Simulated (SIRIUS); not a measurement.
# TaS$_{2}$: 7 runs along one coordinate

System: TaS$_{2}$ (P-3m1, 3 atoms in the cell).
Method: Kohn-Sham DFT of a periodic cell, PBE, dojo-sr-pbe-0.4.1-standard, no spin polarisation (SIRIUS 7.10.0).

The 7 runs differ only in the geometry, by an even scaling of the cell at fixed fractional positions. The structure derives from an entry of the Crystallography Open Database.

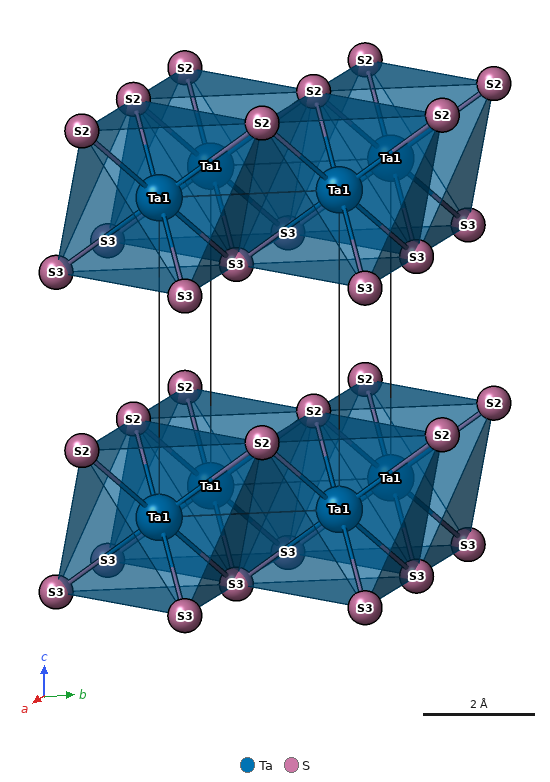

Figure 1. The structure of run 4 (polyhedral view of the cell of the calculation, seen slightly off an axis; polyhedra are completed across the faces of the cell; atoms are numbered from 1 in the order of the input). An atom can appear more than once, as a periodic image.

**Input of run 4**
```
{
  "control": {
    "processing_unit": "cpu",
    "verbosity": 2,
    "num_bands_to_print": 20,
    "print_forces": true,
    "print_stress": true
  },
  "parameters": {
    "electronic_structure_method": "pseudopotential",
    "xc_functionals": ["XC_GGA_X_PBE", "XC_GGA_C_PBE"],
    "gk_cutoff": 7.7,
    "pw_cutoff": 15.4,
    "ngridk": [9, 9, 5],
    "shiftk": [0, 0, 0],
    "smearing": "fermi_dirac",
    "smearing_width": 0.0018374661,
    "num_bands": 20,
    "num_mag_dims": 0,
    "num_dft_iter": 100,
    "energy_tol": 1e-08,
    "density_tol": 1e-06
  },
  "iterative_solver": {
    "type": "davidson",
    "min_tolerance": 1e-09,
    "tolerance_scale": [0.1, 0.25]
  },
  "mixer": {
    "type": "anderson",
    "beta": 0.7,
    "max_history": 8
  },
  "settings": {
    "tol_ne": 1e-10,
    "pseudo_grid_cutoff": 6.5
  },
  "unit_cell": {
    "lattice_vectors": [
      [1.0, 0.0, 0.0],
      [-0.5, 0.866025402258, 0.0],
      [0.0, 0.0, 1.749252624193]
    ],
    "lattice_vectors_scale": 6.3305851631,
    "atom_coordinate_units": "lattice",
    "atom_types": ["Ta", "S"],
    "atom_files": {
      "Ta": "Ta.json",
      "S": "S.json"
    },
    "atoms": {
      "Ta": [
        [0.0, 0.0, 0.0]
      ],
      "S": [
        [0.3333333333, 0.6666666667, 0.25],
        [0.6666666667, 0.3333333333, 0.75]
      ]
    }
  }
}
```

Command:
```bash
upf_to_json Ta.upf
upf_to_json S.upf
OMP_NUM_THREADS=1 sirius.scf --input=sirius.json --output=out.json --task=0
```

Lattice vectors (Å) and fractional positions of run 4:
```
   3.350001    0.000000    0.000000
  -1.675001    2.901186    0.000000
   0.000000    0.000000    5.859999
Ta  0.000000  0.000000  0.000000
S   0.333333  0.666667  0.250000
S   0.666667  0.333333  0.750000
```

Run 3 has the same physical settings and fractional positions; its lattice vectors (Å) are:
```
   3.327517    0.000000    0.000000
  -1.663759    2.881715    0.000000
   0.000000    0.000000    5.820669
```

**Results, with one run withheld**

```tsv
run	volume per atom (Å³)	free energy per atom, from the lowest run given (meV)	pressure (GPa)
1	17.845	135.36	20.10
2	18.225	92.59	16.05
3	18.605	?	?
4	18.984	33.63	9.05
5	19.364	15.81	6.03
6	19.744	4.82	3.29
7	20.123	0.00	0.80
```

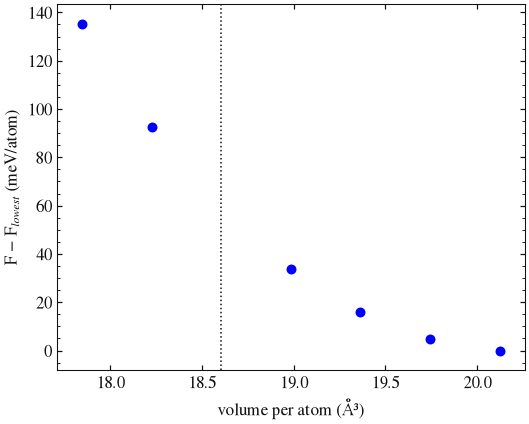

Figure 2. Free energy per atom of the runs given; the dotted line marks run 3.

What should run 3 give?

A cubic polynomial in V^(−2/3) (the Birch–Murnaghan form), fitted to the 6 runs given, misses them by at most 0.02 meV per atom. With x = V^(−2/3) − 0.14035 Å⁻², it reads F = 31.717 + 11124 x + 9.6729e+05 x² + 2.7097e+05 x³ (meV per atom). At run 3 it gives 58.94 meV per atom, and the run itself gives 58.96. The slope of the fit gives a pressure −dF/dV of 12.38 GPa there, and the run prints 12.38 GPa. The fit has no minimum inside this range.

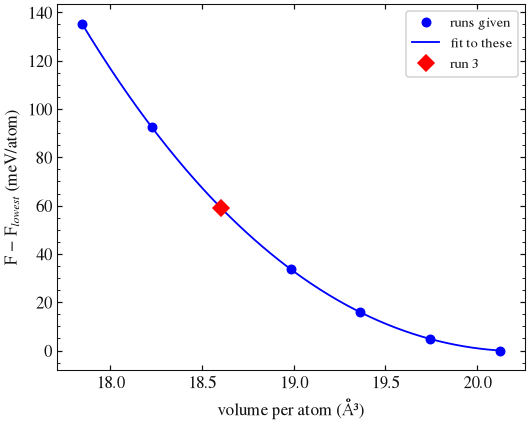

Figure 3. The fit and the withheld run.

**Some lines of the output (run 3)**
```
[...]
[find] Free energy (E-TS)             :     -87.28382665 (Ha),    -174.56765329 (Ry)
[find] Efermi                         :       0.40283805
[find] Total energy                   :     -87.28328594 (Ha),    -174.56657188 (Ry)
[find] Free energy (E-TS)             :     -87.28382694 (Ha),    -174.56765387 (Ry)
[find] Efermi                         :       0.40282020
[find] Total energy                   :     -87.28328597 (Ha),    -174.56657194 (Ry)
[find] Free energy (E-TS)             :     -87.28382698 (Ha),    -174.56765397 (Ry)
[find] Efermi                         :       0.40282039
[find] Total energy                   :     -87.28328596 (Ha),    -174.56657192 (Ry)
[find] Free energy (E-TS)             :     -87.28382700 (Ha),    -174.56765399 (Ry)
[find] Efermi                         :       0.40281882
[find] Total energy                   :     -87.28328596 (Ha),    -174.56657193 (Ry)
[find] Free energy (E-TS)             :     -87.28382700 (Ha),    -174.56765400 (Ry)
[find] Efermi                         :       0.40281839
```

Notes: Spin–orbit coupling is left out, which matters for Ta. The cell holds an odd number of electrons but the run has no spin polarisation.

Run times: 7 timed runs behind this (PBE single point; inputs of 3 atoms) took 62 to 70 s of wall time each (median 66 s), on one thread of Arm Neoverse V2. The hosts were shared, so the times are rough.
